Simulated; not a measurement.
System: AlGa₃N₄, space group P-43m (No. 215).

The given structure:
```yaml
crystal:
  lattice:
    - [4.46749, 0.00000, 0.00000]
    - [0.00000, 4.46749, 0.00000]
    - [0.00000, 0.00000, 4.46749]
  atoms:
    - { symbol: Al, position: [0.00000, 0.00000, 0.00000] }
    - { symbol: Ga, position: [0.50000, 0.50000, 0.00000] }
    - { symbol: Ga, position: [0.50000, 0.00000, 0.50000] }
    - { symbol: Ga, position: [0.00000, 0.50000, 0.50000] }
    - { symbol: N, position: [0.75503, 0.75503, 0.24497] }
    - { symbol: N, position: [0.75503, 0.24497, 0.75503] }
    - { symbol: N, position: [0.24497, 0.75503, 0.75503] }
    - { symbol: N, position: [0.24497, 0.24497, 0.24497] }
```

Method: Born effective charges by linear response at the zone centre, in units of the proton charge, Cartesian axes of the given cell; plane waves with PAW datasets. Level: PBEsol, no spin polarisation.

- wave cutoff: 420 eV
- k mesh: 6×6×6
- occupations: fixed
- pressure: 0 GPa

Predict the mean Born effective charge of each atom. The cases: Al; Ga 1; Ga 2; Ga 3; N 1; N 2; N 3; N 4.

Ga 1, Ga 2 and Ga 3 share the largest size, 2.63 e, and the charges add up to 0.00 e. The diagonal components of each atom differ by at most 0.10 e. The Born charge xx, in e, is 2.562 for Al, 2.598 for Ga 1, 2.598 for Ga 2, 2.700 for Ga 3, −2.614 for N 1, −2.614 for N 2, −2.614 for N 3 and −2.614 for N 4. The Born charge zz, in e, is 2.562 for Al, 2.700 for Ga 1, 2.598 for Ga 2, 2.598 for Ga 3, −2.614 for N 1, −2.614 for N 2, −2.614 for N 3 and −2.614 for N 4.

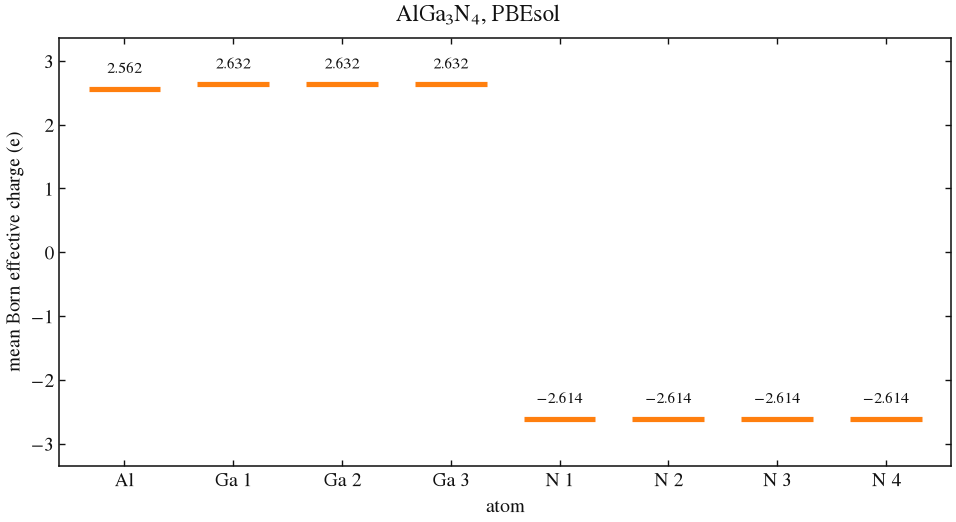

Note: response not fully shown to be converged on the k mesh.

Cost: a run of the PBEsol phonon calculation behind this took 5.2 min of wall time on 2 threads of Intel Xeon at 2.5 GHz (Skylake/Cascade Lake), with a peak memory of 1.9 GiB. Launch command: `dft run input.yaml --threads 2 --pin off --max-ram 7168MiB --backend cpu --events-out ev --progress --plain --runs-dir out`. The host was shared, and the program was a development build.
